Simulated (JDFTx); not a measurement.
# Run report: Mo, geometry relaxation

The run: geometry relaxation of Mo (Im-3m, 1 atom in the cell). Method and program: Kohn-Sham DFT of a periodic cell, r2SCAN, SG15-PBE-1.2, no spin polarisation (JDFTx 1.7.0 (patched build)).

The structure derives from a Materials Project entry.

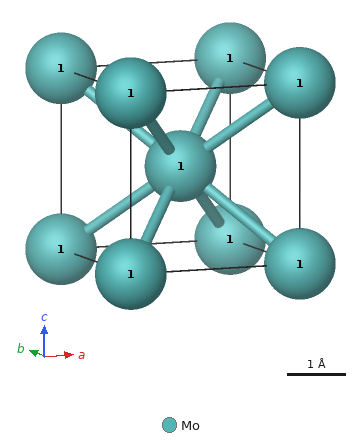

**Figure 1.** The input geometry (ball-and-stick view of the cell 2 times as large as that of the calculation, set on its symmetry axes, seen slightly off an axis; atoms are numbered from 1 in the order of the input). An atom can appear more than once, as a periodic image. Near neighbours in the periodic cell (some may lie outside the picture): Mo has 8 Mo at 2.74 Å.

## The input
```
include Mo.lattice
coords-type Lattice
include Mo.ionpos

ion-species pseudo/Mo.upf
elec-cutoff 40
elec-ex-corr mgga-x-r2scan mgga-c-r2scan
kpoint-folding 6 6 6
elec-smearing Fermi 0.0018374661
elec-n-bands 13
electronic-SCF nIterations 100 energyDiffThreshold 1e-09
electronic-minimize nIterations 30 energyDiffThreshold 1e-7
forces-output-coords Cartesian
lattice-minimize nIterations 40 energyDiffThreshold 1e-6

dump-name run.$VAR
dump End Ecomponents EigStats BandEigs Kpoints Forces Stress ElecDensity KEdensity
```

## File Mo.lattice
```
lattice \
   -2.9929651906     2.9929651906     2.9929651906 \
    2.9929651906    -2.9929651906     2.9929651906 \
    2.9929651906     2.9929651906    -2.9929651906
```

## File Mo.ionpos
```
ion Mo     0.0000000000     0.0000000000     0.0000000000 1
```

Launch command:
```bash
jdftx -c 1 -i Mo.in -o Mo.out
```

## Output
```
*************** JDFTx 1.7.0 (patched build) ***************

Input parsed successfully to the following command list (including defaults):
[... the input with its defaults ...]

---------- Setting up symmetries ----------

Found 48 point-group symmetries of the bravais lattice
Found 48 space-group symmetries with basis
Applied RMS atom displacement 0 bohrs to make symmetries exact.

---------- Initializing the Grid ----------
R =
[     -2.99297      2.99297      2.99297  ]
[      2.99297     -2.99297      2.99297  ]
[      2.99297      2.99297     -2.99297  ]
unit cell volume = 107.242
G =
[ -7.29365e-18    1.04966    1.04966  ]
[    1.04966 -7.29365e-18    1.04966  ]
[    1.04966    1.04966 -7.29365e-18  ]
Minimum fftbox size, Smin = [  32  32  32  ]
Chosen fftbox size, S = [  32  32  32  ]

---------- Exchange Correlation functional ----------
Initialized LibXC exchange functional 'Re-regularized SCAN exchange by Furness et al'
Initialized LibXC correlation functional 'Re-regularized SCAN correlation by Furness et al'

---------- Setting up pseudopotentials ----------
Width of ionic core gaussian charges (only for fluid interactions / plotting) set to 0

Reading pseudopotential file 'pseudo/Mo.upf':
  'Mo' pseudopotential, 'PBE' functional
  Generated using ONCVPSP code by D. R. Hamann
  14 valence electrons, 0 orbitals, 6 projectors, 602 radial grid points, with lMax = 2
  Core radius for overlap checks: 2.33 bohrs.

Initialized 1 species with 1 total atoms.

Folded 1 k-points by 6x6x6 to 216 k-points.

---------- Setting up k-points, bands, fillings ----------
Reduced to 16 k-points under symmetry.
Computing the number of bands and number of electrons
Calculating initial fillings.
nElectrons:  14.000000   nBands: 13   nStates: 16

----- Setting up reduced wavefunction bases (one per k-point) -----
average nbasis = 1295.218 , ideal nbasis = 1295.833

---------- Setting up ewald sum ----------
Optimum gaussian width for ewald sums = 1.868743 bohr.
Real space sum over 2197 unit cells with max indices [  6  6  6  ]
Reciprocal space sum over 2197 terms with max indices [  6  6  6  ]

---------- Allocating electronic variables ----------
Initializing wave functions:  (No orbitals for LCAO)  bandwidth-limited random numbers

--------- Lattice Minimization ---------

Setting the auxilliary hamiltonian equal to the subspace hamiltonian.

-------- Electronic minimization -----------
Will mix electronic and kinetic density at each iteration.
	FillingsUpdate:  mu: +1.281516950  nElectrons: 14.000000
	FillingsUpdate:  mu: -0.131523494  nElectrons: 14.000000
SCF: Cycle:  0   F: -65.026745751154493   dF: -1.402e+01   |Residual|: 7.283e+00   |deigs|: 1.468e+00
	FillingsUpdate:  mu: +0.346488104  nElectrons: 14.000000
SCF: Cycle:  1   F: -66.289299126333546   dF: -1.263e+00   |Residual|: 4.540e+00   |deigs|: 5.975e-01
	FillingsUpdate:  mu: +0.986054849  nElectrons: 14.000000
SCF: Cycle:  2   F: -67.352690738357467   dF: -1.063e+00   |Residual|: 4.683e+00   |deigs|: 9.110e-01
	FillingsUpdate:  mu: +0.795149464  nElectrons: 14.000000
SCF: Cycle:  3   F: -68.560734852283332   dF: -1.208e+00   |Residual|: 1.155e+00   |deigs|: 3.539e-01
	FillingsUpdate:  mu: +0.789421264  nElectrons: 14.000000
SCF: Cycle:  4   F: -68.574098147936240   dF: -1.336e-02   |Residual|: 9.665e-01   |deigs|: 9.176e-03
	FillingsUpdate:  mu: +0.723242094  nElectrons: 14.000000
SCF: Cycle:  5   F: -68.551868908571166   dF: +2.223e-02   |Residual|: 3.108e-01   |deigs|: 9.325e-02
	FillingsUpdate:  mu: +0.766665898  nElectrons: 14.000000
SCF: Cycle:  6   F: -68.581339481534783   dF: -2.947e-02   |Residual|: 2.487e-01   |deigs|: 6.325e-02
	FillingsUpdate:  mu: +0.765678442  nElectrons: 14.000000
SCF: Cycle:  7   F: -68.581492644374620   dF: -1.532e-04   |Residual|: 1.104e-01   |deigs|: 2.732e-03
	FillingsUpdate:  mu: +0.764139259  nElectrons: 14.000000
SCF: Cycle:  8   F: -68.581474560658876   dF: +1.808e-05   |Residual|: 6.002e-02   |deigs|: 3.845e-03
	FillingsUpdate:  mu: +0.765691374  nElectrons: 14.000000
SCF: Cycle:  9   F: -68.581532936260700   dF: -5.838e-05   |Residual|: 1.855e-02   |deigs|: 2.174e-03
	FillingsUpdate:  mu: +0.765751876  nElectrons: 14.000000
SCF: Cycle: 10   F: -68.581534958737279   dF: -2.022e-06   |Residual|: 7.875e-03   |deigs|: 1.919e-04
	FillingsUpdate:  mu: +0.765913432  nElectrons: 14.000000
SCF: Cycle: 11   F: -68.581535374366950   dF: -4.156e-07   |Residual|: 3.525e-03   |deigs|: 3.675e-04
	FillingsUpdate:  mu: +0.765832396  nElectrons: 14.000000
SCF: Cycle: 12   F: -68.581535689542662   dF: -3.152e-07   |Residual|: 9.538e-04   |deigs|: 1.362e-04
	FillingsUpdate:  mu: +0.765831492  nElectrons: 14.000000
SCF: Cycle: 13   F: -68.581535694383987   dF: -4.841e-09   |Residual|: 9.844e-04   |deigs|: 2.533e-06
	FillingsUpdate:  mu: +0.765815289  nElectrons: 14.000000
SCF: Cycle: 14   F: -68.581535710353123   dF: -1.597e-08   |Residual|: 3.351e-04   |deigs|: 2.934e-05
	FillingsUpdate:  mu: +0.765813300  nElectrons: 14.000000
SCF: Cycle: 15   F: -68.581535711433119   dF: -1.080e-09   |Residual|: 1.297e-04   |deigs|: 4.658e-06
	FillingsUpdate:  mu: +0.765810768  nElectrons: 14.000000
SCF: Cycle: 16   F: -68.581535711713173   dF: -2.801e-10   |Residual|: 1.184e-05   |deigs|: 4.629e-06
	FillingsUpdate:  mu: +0.765810809  nElectrons: 14.000000
SCF: Cycle: 17   F: -68.581535711731931   dF: -1.876e-11   |Residual|: 9.297e-06   |deigs|: 8.556e-08
SCF: Converged (|Delta E|<1.000000e-09 for 2 iters).

Setting wave functions to eigenvectors of Hamiltonian
# Lattice vectors:
R =
[     -2.99297      2.99297      2.99297  ]
[      2.99297     -2.99297      2.99297  ]
[      2.99297      2.99297     -2.99297  ]
unit cell volume = 107.242

# Strain tensor in Cartesian coordinates:
[            0            0            0  ]
[            0            0            0  ]
[            0            0            0  ]

# Stress tensor in Cartesian coordinates [Eh/a0^3]:
[  0.000197869            0            0  ]
[            0  0.000197869            0  ]
[            0            0  0.000197869  ]

# Ionic positions in lattice coordinates:
ion Mo   0.000000000000000   0.000000000000000   0.000000000000000 1

# Forces in Cartesian coordinates:
force Mo   0.000000000000000  -0.000000000000000  -0.000000000000000 1

# Energy components:
   Eewald =      -59.5805255557201789
       EH =        9.1937414503878419
     Eloc =      -36.8551424808200778
      Enl =        5.2489110716236134
      Exc =       -7.8098728280029341
       KE =       21.2213868111427963
-------------------------------------
     Etot =      -68.5815015313889518
       TS =        0.0000341803429734
-------------------------------------
        F =      -68.5815357117319309

LatticeMinimize: Iter:   0  F: -68.581535711731931  |grad|_K:  7.736e-03

-------- Electronic minimization -----------
Will mix electronic and kinetic density at each iteration.
	FillingsUpdate:  mu: +0.765810809  nElectrons: 14.000000
	FillingsUpdate:  mu: +0.769499368  nElectrons: 14.000000
SCF: Cycle:  0   F: -68.581562500672973   dF: -4.070e-05   |Residual|: 2.470e-02   |deigs|: 5.894e-06
	FillingsUpdate:  mu: +0.768633008  nElectrons: 14.000000
SCF: Cycle:  1   F: -68.581588235302647   dF: -2.573e-05   |Residual|: 9.242e-03   |deigs|: 1.320e-03
	FillingsUpdate:  mu: +0.768239235  nElectrons: 14.000000
SCF: Cycle:  2   F: -68.581591483405603   dF: -3.248e-06   |Residual|: 8.141e-04   |deigs|: 6.374e-04
	FillingsUpdate:  mu: +0.768328119  nElectrons: 14.000000
SCF: Cycle:  3   F: -68.581591703389293   dF: -2.200e-07   |Residual|: 3.996e-04   |deigs|: 1.208e-04
	FillingsUpdate:  mu: +0.768281510  nElectrons: 14.000000
SCF: Cycle:  4   F: -68.581591680836368   dF: +2.255e-08   |Residual|: 9.298e-04   |deigs|: 7.629e-05
	FillingsUpdate:  mu: +0.768318526  nElectrons: 14.000000
SCF: Cycle:  5   F: -68.581591728114802   dF: -4.728e-08   |Residual|: 1.923e-04   |deigs|: 5.879e-05
	FillingsUpdate:  mu: +0.768319998  nElectrons: 14.000000
SCF: Cycle:  6   F: -68.581591729756695   dF: -1.642e-09   |Residual|: 8.638e-05   |deigs|: 3.523e-06
	FillingsUpdate:  mu: +0.768324712  nElectrons: 14.000000
SCF: Cycle:  7   F: -68.581591730223124   dF: -4.664e-10   |Residual|: 2.422e-05   |deigs|: 7.090e-06
	FillingsUpdate:  mu: +0.768323776  nElectrons: 14.000000
SCF: Cycle:  8   F: -68.581591730274027   dF: -5.090e-11   |Residual|: 4.769e-06   |deigs|: 1.489e-06
SCF: Converged (|Delta E|<1.000000e-09 for 2 iters).

Setting wave functions to eigenvectors of Hamiltonian
# Lattice vectors:
R =
[     -2.99015      2.99015      2.99015  ]
[      2.99015     -2.99015      2.99015  ]
[      2.99015      2.99015     -2.99015  ]
unit cell volume = 106.94

# Strain tensor in Cartesian coordinates:
[ -0.000940081            0            0  ]
[            0 -0.000940081            0  ]
[            0            0 -0.000940081  ]

# Stress tensor in Cartesian coordinates [Eh/a0^3]:
[  0.000172902            0            0  ]
[            0  0.000172902            0  ]
[            0            0  0.000172902  ]

# Ionic positions in lattice coordinates:
ion Mo   0.000000000000000   0.000000000000000   0.000000000000000 1

# Forces in Cartesian coordinates:
force Mo  -0.000000000000000  -0.000000000000000  -0.000000000000000 1

# Energy components:
   Eewald =      -59.6365887798245069
       EH =        9.1724038723228123
     Eloc =      -36.7812678140941571
      Enl =        5.2493413550350780
      Exc =       -7.8116676458388143
       KE =       21.2262211047256208
-------------------------------------
     Etot =      -68.5815579076739539
       TS =        0.0000338226000719
-------------------------------------
        F =      -68.5815917302740274

LatticeMinimize: Iter:   1  F: -68.581591730274027  |grad|_K:  6.741e-03  alpha:  1.000e+00  linmin: -1.000e+00

-------- Electronic minimization -----------
Will mix electronic and kinetic density at each iteration.
	FillingsUpdate:  mu: +0.768323776  nElectrons: 14.000000
	FillingsUpdate:  mu: +0.792320506  nElectrons: 14.000000
SCF: Cycle:  0   F: -68.580562187878257   dF: -1.766e-03   |Residual|: 1.609e-01   |deigs|: 2.495e-04
	FillingsUpdate:  mu: +0.786831980  nElectrons: 14.000000
SCF: Cycle:  1   F: -68.581632608866101   dF: -1.070e-03   |Residual|: 5.883e-02   |deigs|: 8.451e-03
	FillingsUpdate:  mu: +0.784318710  nElectrons: 14.000000
SCF: Cycle:  2   F: -68.581762206950401   dF: -1.296e-04   |Residual|: 3.958e-03   |deigs|: 4.061e-03
	FillingsUpdate:  mu: +0.784750280  nElectrons: 14.000000
SCF: Cycle:  3   F: -68.581765179057939   dF: -2.972e-06   |Residual|: 1.701e-03   |deigs|: 5.695e-04
	FillingsUpdate:  mu: +0.784793296  nElectrons: 14.000000
SCF: Cycle:  4   F: -68.581765303492816   dF: -1.244e-07   |Residual|: 9.482e-04   |deigs|: 3.005e-05
	FillingsUpdate:  mu: +0.784808005  nElectrons: 14.000000
SCF: Cycle:  5   F: -68.581765340420759   dF: -3.693e-08   |Residual|: 2.194e-04   |deigs|: 3.584e-05
	FillingsUpdate:  mu: +0.784814982  nElectrons: 14.000000
SCF: Cycle:  6   F: -68.581765345374251   dF: -4.953e-09   |Residual|: 6.277e-05   |deigs|: 1.160e-05
	FillingsUpdate:  mu: +0.784813694  nElectrons: 14.000000
SCF: Cycle:  7   F: -68.581765346076779   dF: -7.025e-10   |Residual|: 6.068e-05   |deigs|: 1.697e-06
	FillingsUpdate:  mu: +0.784814967  nElectrons: 14.000000
SCF: Cycle:  8   F: -68.581765346364321   dF: -2.875e-10   |Residual|: 8.490e-06   |deigs|: 2.574e-06
SCF: Converged (|Delta E|<1.000000e-09 for 2 iters).

Setting wave functions to eigenvectors of Hamiltonian
# Lattice vectors:
R =
[     -2.97192      2.97192      2.97192  ]
[      2.97192     -2.97192      2.97192  ]
[      2.97192      2.97192     -2.97192  ]
unit cell volume = 104.995

# Strain tensor in Cartesian coordinates:
[  -0.00703252            0            0  ]
[            0  -0.00703252            0  ]
[            0            0  -0.00703252  ]

# Stress tensor in Cartesian coordinates [Eh/a0^3]:
[  2.95312e-06            0            0  ]
[            0  2.95312e-06            0  ]
[            0            0  2.95312e-06  ]

# Ionic positions in lattice coordinates:
ion Mo   0.000000000000000   0.000000000000000   0.000000000000000 1

# Forces in Cartesian coordinates:
force Mo  -0.000000000000000  -0.000000000000000  -0.000000000000000 1

# Energy components:
   Eewald =      -60.0024940006097083
       EH =        9.0341276811983100
     Eloc =      -36.3004448622580398
      Enl =        5.2521051233798808
      Exc =       -7.8234901919265729
       KE =       21.2584624068295476
-------------------------------------
     Etot =      -68.5817338433865729
       TS =        0.0000315029777531
-------------------------------------
        F =      -68.5817653463643211

LatticeMinimize: Iter:   2  F: -68.581765346364321  |grad|_K:  1.130e-04  alpha:  1.000e+00  linmin: -1.000e+00

-------- Electronic minimization -----------
Will mix electronic and kinetic density at each iteration.
	FillingsUpdate:  mu: +0.784814967  nElectrons: 14.000000
	FillingsUpdate:  mu: +0.785193284  nElectrons: 14.000000
SCF: Cycle:  0   F: -68.581765041164601   dF: -3.703e-07   |Residual|: 2.388e-03   |deigs|: 5.719e-08
	FillingsUpdate:  mu: +0.785103614  nElectrons: 14.000000
SCF: Cycle:  1   F: -68.581765362736419   dF: -3.216e-07   |Residual|: 8.952e-04   |deigs|: 1.351e-04
	FillingsUpdate:  mu: +0.785067578  nElectrons: 14.000000
SCF: Cycle:  2   F: -68.581765391977413   dF: -2.924e-08   |Residual|: 9.577e-05   |deigs|: 5.914e-05
	FillingsUpdate:  mu: +0.785073835  nElectrons: 14.000000
SCF: Cycle:  3   F: -68.581765392954821   dF: -9.774e-10   |Residual|: 3.153e-05   |deigs|: 7.170e-06
	FillingsUpdate:  mu: +0.785075066  nElectrons: 14.000000
SCF: Cycle:  4   F: -68.581765393031048   dF: -7.623e-11   |Residual|: 1.126e-05   |deigs|: 1.062e-06
SCF: Converged (|Delta E|<1.000000e-09 for 2 iters).

Setting wave functions to eigenvectors of Hamiltonian
# Lattice vectors:
R =
[     -2.97163      2.97163      2.97163  ]
[      2.97163     -2.97163      2.97163  ]
[      2.97163      2.97163     -2.97163  ]
unit cell volume = 104.965

# Strain tensor in Cartesian coordinates:
[  -0.00712753            0            0  ]
[            0  -0.00712753            0  ]
[            0            0  -0.00712753  ]

# Stress tensor in Cartesian coordinates [Eh/a0^3]:
[  1.63579e-07            0            0  ]
[            0  1.63579e-07            0  ]
[            0            0  1.63579e-07  ]

# Ionic positions in lattice coordinates:
ion Mo   0.000000000000000   0.000000000000000   0.000000000000000 1

# Forces in Cartesian coordinates:
force Mo  -0.000000000000000  -0.000000000000000  -0.000000000000000 1

# Energy components:
   Eewald =      -60.0082363195274553
       EH =        9.0319762550939657
     Eloc =      -36.2929322710813480
      Enl =        5.2521517962985893
      Exc =       -7.8236780115977140
       KE =       21.2589846248501964
-------------------------------------
     Etot =      -68.5817339259637606
       TS =        0.0000314670672857
-------------------------------------
        F =      -68.5817653930310485

LatticeMinimize: Iter:   3  F: -68.581765393031048  |grad|_K:  6.260e-06  alpha:  1.000e+00  linmin: -1.000e+00

-------- Electronic minimization -----------
Will mix electronic and kinetic density at each iteration.
	FillingsUpdate:  mu: +0.785075066  nElectrons: 14.000000
	FillingsUpdate:  mu: +0.785094821  nElectrons: 14.000000
SCF: Cycle:  0   F: -68.581765391713915   dF: -5.915e-10   |Residual|: 3.229e-05   |deigs|: 4.498e-10
	FillingsUpdate:  mu: +0.785093009  nElectrons: 14.000000
SCF: Cycle:  1   F: -68.581765392720186   dF: -1.006e-09   |Residual|: 1.081e-04   |deigs|: 2.537e-06
	FillingsUpdate:  mu: +0.785094229  nElectrons: 14.000000
SCF: Cycle:  2   F: -68.581765392359415   dF: +3.608e-10   |Residual|: 1.385e-04   |deigs|: 1.919e-06
	FillingsUpdate:  mu: +0.785089663  nElectrons: 14.000000
SCF: Cycle:  3   F: -68.581765393126560   dF: -7.671e-10   |Residual|: 4.172e-05   |deigs|: 7.288e-06
	FillingsUpdate:  mu: +0.785089712  nElectrons: 14.000000
SCF: Cycle:  4   F: -68.581765393139193   dF: -1.263e-11   |Residual|: 3.687e-05   |deigs|: 3.251e-08
SCF: Converged (|Delta E|<1.000000e-09 for 2 iters).

Setting wave functions to eigenvectors of Hamiltonian
# Lattice vectors:
R =
[     -2.97162      2.97162      2.97162  ]
[      2.97162     -2.97162      2.97162  ]
[      2.97162      2.97162     -2.97162  ]
unit cell volume = 104.964

# Strain tensor in Cartesian coordinates:
[  -0.00713247            0            0  ]
[            0  -0.00713247            0  ]
[            0            0  -0.00713247  ]

# Stress tensor in Cartesian coordinates [Eh/a0^3]:
[ -1.76916e-07            0            0  ]
[            0 -1.76916e-07            0  ]
[            0            0 -1.76916e-07  ]

# Ionic positions in lattice coordinates:
ion Mo   0.000000000000000   0.000000000000000   0.000000000000000 1

# Forces in Cartesian coordinates:
force Mo   0.000000000000000   0.000000000000000   0.000000000000000 1

# Energy components:
   Eewald =      -60.0085348249461248
       EH =        9.0318300297274607
     Eloc =      -36.2924615218168114
      Enl =        5.2521430166018659
      Exc =       -7.8236817499793734
       KE =       21.2589711230784033
-------------------------------------
     Etot =      -68.5817339273345965
       TS =        0.0000314658045919
-------------------------------------
        F =      -68.5817653931391931

LatticeMinimize: Iter:   4  F: -68.581765393139193  |grad|_K:  6.770e-06  alpha:  1.000e+00  linmin:  1.000e+00
LatticeMinimize: Converged (|Delta F|<1.000000e-06 for 2 iters).

Dumping 'run.eigStats' ...
	eMin: -1.556219 at state 0 ( [ +0.000000 +0.000000 +0.000000 ] spin 0 )
	HOMO: +0.776982 at state 1 ( [ +0.000000 +0.000000 +0.166667 ] spin 0 )
	mu  : +0.785090
	LUMO: +0.794314 at state 10 ( [ +0.166667 +0.333333 -0.333333 ] spin 0 )
	eMax: +1.599229 at state 2 ( [ +0.000000 +0.000000 +0.333333 ] spin 0 )
	HOMO-LUMO gap: +0.017331
	Optical gap  : +0.057021 at state 1 ( [ +0.000000 +0.000000 +0.166667 ] spin 0 )
Done!
```

## Trajectory as extended XYZ (Å, eV, eV/Å), 5 frames, from step=0 to step=4
```
1
Lattice="-1.5838 1.5838 1.5838 1.5838 -1.5838 1.5838 1.5838 1.5838 -1.5838" Properties=species:S:1:pos:R:3:forces:R:3 step=0 energy=-1866.19866
Mo    0.0000    0.0000    0.0000    0.0000   0.0000   0.0000
1
Lattice="-1.5823 1.5823 1.5823 1.5823 -1.5823 1.5823 1.5823 1.5823 -1.5823" Properties=species:S:1:pos:R:3:forces:R:3 step=1 energy=-1866.20018
Mo    0.0000    0.0000    0.0000    0.0000   0.0000   0.0000
1
Lattice="-1.5727 1.5727 1.5727 1.5727 -1.5727 1.5727 1.5727 1.5727 -1.5727" Properties=species:S:1:pos:R:3:forces:R:3 step=2 energy=-1866.20491
Mo    0.0000    0.0000    0.0000    0.0000   0.0000   0.0000
1
Lattice="-1.5725 1.5725 1.5725 1.5725 -1.5725 1.5725 1.5725 1.5725 -1.5725" Properties=species:S:1:pos:R:3:forces:R:3 step=3 energy=-1866.20491
Mo    0.0000    0.0000    0.0000    0.0000   0.0000   0.0000
1
Lattice="-1.5725 1.5725 1.5725 1.5725 -1.5725 1.5725 1.5725 1.5725 -1.5725" Properties=species:S:1:pos:R:3:forces:R:3 step=4 energy=-1866.20491
Mo    0.0000    0.0000    0.0000    0.0000   0.0000   0.0000
```

## Results in brief

- outcome: converged
- space group (tolerance 0.01 Å): Im-3m (229)
- electrons treated: 14
- free energy: −1866.2049 eV
- Fermi energy: 21.363 eV
- gap on the k-point mesh: none (metallic)
- pressure: 0.01 GPa
- final volume: 15.55 Å³
- largest force (length of the vector) at the end: under 0.001 eV/Å
- final cell: a = 2.724 Å, b = 2.724 Å, c = 2.724 Å, α = 109.47°, β = 109.47°, γ = 109.47°
- hardware: 1 thread of Intel Xeon (Granite Rapids), 32 GiB of memory available, shared host
- wall time: 30 s
- peak memory: 0.05 GiB

## Notes

Points of doubt noted for this run: coarse mesh; metagga forces on grid.
